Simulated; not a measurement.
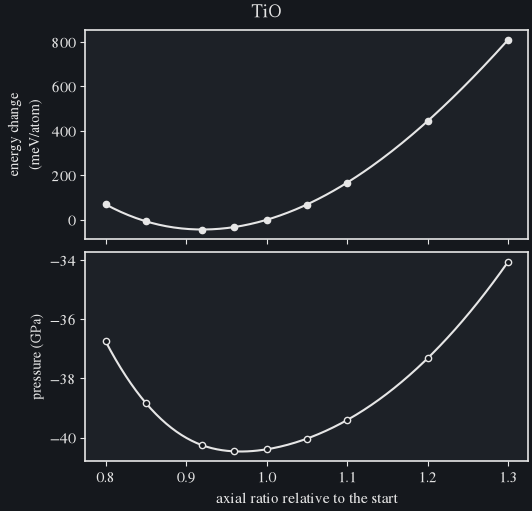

Calculation: deformation of a crystal at fixed volume, lengths along the axis scaled against those across it, fractional coordinates fixed, by plane-wave density functional theory with PAW datasets, free energies less that of the undisturbed cell, pressure positive in compression; scalar-relativistic. Level: PBEsol, no spin polarisation.

- wave cutoff: 420 eV
- k mesh: 18×18×16
- occupations: Gaussian
- smearing width: 0.15 eV
- k shift: (0, 0, 0) (mesh steps)
- start: as given
- path: axial
- axis direction: (0, 0, 1) (Cartesian unit vector)

Starting cell:
```yaml
crystal:
  lattice:
    - [3.03100, 0.00000, 0.00000]
    - [-1.51550, 2.62492, 0.00000]
    - [0.00000, 0.00000, 3.23770]
  atoms:
    - { symbol: Ti, position: [0.66667, 0.33333, 0.00000] }
    - { symbol: O, position: [0.00000, 0.00000, 0.50000] }
```

Caption: Energy change and pressure against relative axial ratio for TiO, space group P-6m2 (No. 187).

The energy change is 70 meV/atom at relative axial ratio 0.80 and 811 meV/atom at 1.30; the lowest computed point is at relative axial ratio 0.92 (−44 meV/atom). The pressure goes from −36.741 GPa at relative axial ratio 0.80 to −34.053 GPa at 1.30, not monotonically, with a low of −40.466 GPa at 0.96.

Caveats: no spin polarisation, a magnetic state may lie lower; reference crystal is not relaxed; the atomic fractions, and in a volume scan the shape, are frozen while scaling, which makes layered, chain and framework solids too stiff.

Timing: 9 of the runs behind this (PBEsol single point; inputs of 2 atoms) took 14 to 23 s of wall time each (median 18 s), on one thread of Intel Xeon at 2.5 GHz (Skylake/Cascade Lake). Launch command: `dft run input.yaml --threads 1 --pin off --max-ram 2560MiB --backend cpu --events-out ev --progress --plain --runs-dir out`. The hosts were shared, and the program was a development build.
